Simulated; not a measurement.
Input

```
crystal:
  lattice:
    - [-5.1449114214, 5.1449114214, 5.1449114214]
    - [5.1449114214, -5.1449114214, 5.1449114214]
    - [5.1449114214, 5.1449114214, -5.1449114214]
  atoms:
    - { symbol: In, position: [0.25, 0.2162367784, 0.9662367784] }
    - { symbol: In, position: [0.75, 0.2837632216, 0.5337632216] }
    - { symbol: In, position: [0.9662367784, 0.25, 0.2162367784] }
    - { symbol: In, position: [0.5337632216, 0.75, 0.2837632216] }
    - { symbol: In, position: [0.2162367784, 0.9662367784, 0.25] }
    - { symbol: In, position: [0.2837632216, 0.5337632216, 0.75] }
    - { symbol: In, position: [0.75, 0.7837632216, 0.0337632216] }
    - { symbol: In, position: [0.25, 0.7162367784, 0.4662367784] }
    - { symbol: In, position: [0.0337632216, 0.75, 0.7837632216] }
    - { symbol: In, position: [0.4662367784, 0.25, 0.7162367784] }
    - { symbol: In, position: [0.7837632216, 0.0337632216, 0.75] }
    - { symbol: In, position: [0.7162367784, 0.4662367784, 0.25] }
    - { symbol: In, position: [0.5, 0.5, 0.5] }
    - { symbol: In, position: [0.5, 0.0, 0.0] }
    - { symbol: In, position: [0.0, 0.5, 0.0] }
    - { symbol: In, position: [0.0, 0.0, 0.5] }
    - { symbol: O, position: [0.5368475846, 0.7721131269, 0.5441941993] }
    - { symbol: O, position: [0.7279189276, 0.9926533852, 0.9558058007] }
    - { symbol: O, position: [0.9631524154, 0.5073466148, 0.2352655423] }
    - { symbol: O, position: [0.7720810724, 0.7278868731, 0.2647344577] }
    - { symbol: O, position: [0.5441941993, 0.5368475846, 0.7721131269] }
    - { symbol: O, position: [0.9558058007, 0.7279189276, 0.9926533852] }
    - { symbol: O, position: [0.2352655423, 0.9631524154, 0.5073466148] }
    - { symbol: O, position: [0.2647344577, 0.7720810724, 0.7278868731] }
    - { symbol: O, position: [0.7721131269, 0.5441941993, 0.5368475846] }
    - { symbol: O, position: [0.9926533852, 0.9558058007, 0.7279189276] }
    - { symbol: O, position: [0.5073466148, 0.2352655423, 0.9631524154] }
    - { symbol: O, position: [0.7278868731, 0.2647344577, 0.7720810724] }
    - { symbol: O, position: [0.4631524154, 0.2278868731, 0.4558058007] }
    - { symbol: O, position: [0.2720810724, 0.0073466148, 0.0441941993] }
    - { symbol: O, position: [0.0368475846, 0.4926533852, 0.7647344577] }
    - { symbol: O, position: [0.2279189276, 0.2721131269, 0.7352655423] }
    - { symbol: O, position: [0.4558058007, 0.4631524154, 0.2278868731] }
    - { symbol: O, position: [0.0441941993, 0.2720810724, 0.0073466148] }
    - { symbol: O, position: [0.7647344577, 0.0368475846, 0.4926533852] }
    - { symbol: O, position: [0.7352655423, 0.2279189276, 0.2721131269] }
    - { symbol: O, position: [0.2278868731, 0.4558058007, 0.4631524154] }
    - { symbol: O, position: [0.0073466148, 0.0441941993, 0.2720810724] }
    - { symbol: O, position: [0.4926533852, 0.7647344577, 0.0368475846] }
    - { symbol: O, position: [0.2721131269, 0.7352655423, 0.2279189276] }
basis:
  ecutwfc: 420
kpoints:
  mp_grid: { grid: [4, 4, 4] }
  band_path:
    path:
      - [[0.0, 0.0, 0.0], [0.5, -0.5, 0.5], [0.0, 0.0, 0.5], [0.0, 0.0, 0.0], [0.25, 0.25, 0.25], [0.5, -0.5, 0.5]]
      - [[0.25, 0.25, 0.25], [0.0, 0.0, 0.5]]
    npoints: 10
hamiltonian:
  xc: pbe
scf:
  occupations: { method: gaussian, width: 0.02 }
  n_extra_bands: 100
output:
  forces: true
  stress: true
  eigenvalues: true
  populations: true
  dos: { projected: true, de: 0.02, nscf_kmesh: { grid: [6, 6, 6] } }
  bader: false
  write_density: true
  write_potential: true
  elf: true
  volumetric_format: npy
```

Launched as:

```sh
dft run input.yaml --threads 8 --pin off --max-ram 22528MiB --backend cpu --events-out ev --progress --plain --runs-dir out
```

Space group Ia-3.

All numbers below come from DFT PBE, scalar-relativistic, plane waves, PAW.

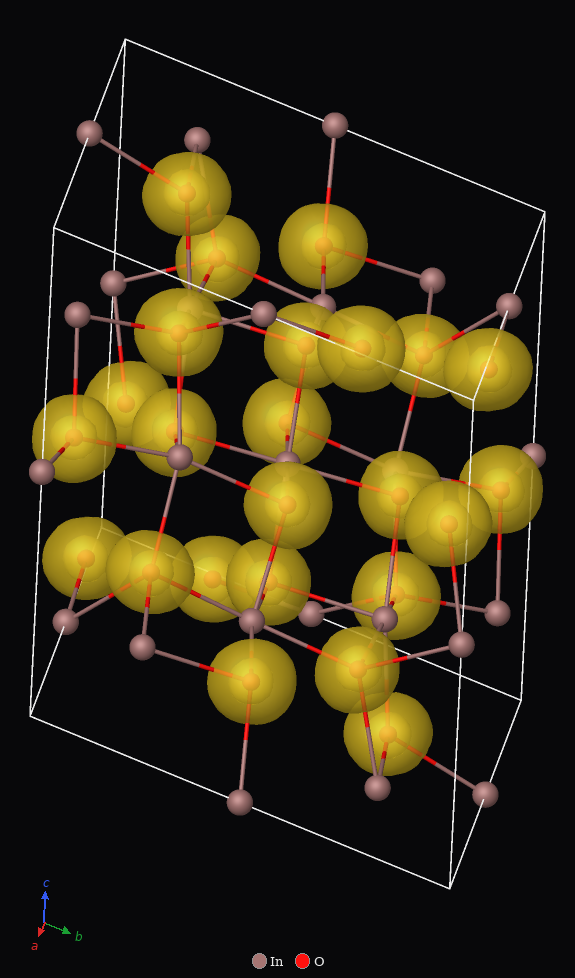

In₂O₃. Isosurface of the electron localisation function at 0.75 (yellow), seen at an oblique angle. Core shells and regions of very low density are left out. Sticks mark near contacts.

Core electrons are frozen (PAW), and the valence fields are smoothed inside the atomic spheres.

> What do the ELF domains correspond to?

At this value the surface marks out 24 regions wrapped around O (the valence shell of each), counted in one cell of 40 atoms. Regions shared between cells count once. Along the contacts the grid gives the following. In–O (2.16 Å): the ELF peaks at about 0.85 in the valence shell of O, 0.6 Å from its nucleus, and is about 0.15 at the midpoint: no localised pair shows between them. In–O (2.21 Å): the ELF peaks at about 0.85 in the valence shell of O, 0.6 Å from its nucleus, and is about 0.15 at the midpoint: no localised pair shows between them.

> Metal or insulator at this level of theory?

It is gapped, with a Kohn–Sham gap of 0.94 eV on the k-point mesh, an upper bound to the gap of this method.

Time and hardware: a run of the PBE single point behind this (40 atoms in its input) took 57 s of wall time on 8 threads of Intel Xeon Gold 6455B (Sapphire Rapids), with a peak memory of 8.2 GiB. The host was shared, and the program was a development build.
